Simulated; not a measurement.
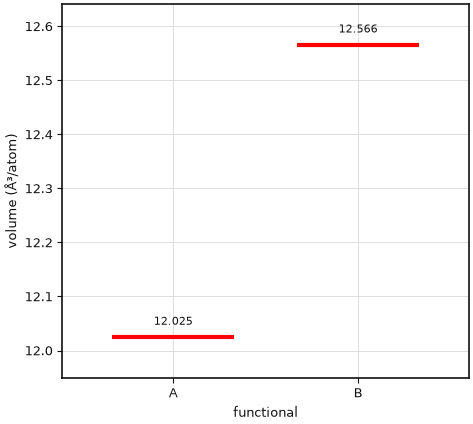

The figure shows the volume by functional for ZrNi₅, space group F-43m (No. 216). The labels are replaced by letters. In alphabetical order the cases are: PBE; PBEsol.

The cell holds 6 atoms.

How it was computed, with an electronic-structure code: volume and cell lengths of one structure relaxed by several density functionals; plane waves with PAW datasets, Γ-centred k mesh. All runs: collinear spin.

- occupations: Gaussian
- smearing width: 0.1 eV

The space group named is that of the starting cell.

**Which letter stands for which functional?**

A: PBEsol (12.0 Å³/atom); B: PBE (12.6 Å³/atom).

Of two of the runs behind this, the shorter took 62 s of wall time and the longer 8 min, on 1 to 4 threads of Intel Xeon 6975P-C (Granite Rapids), where recorded. Some shared hosts; development build.
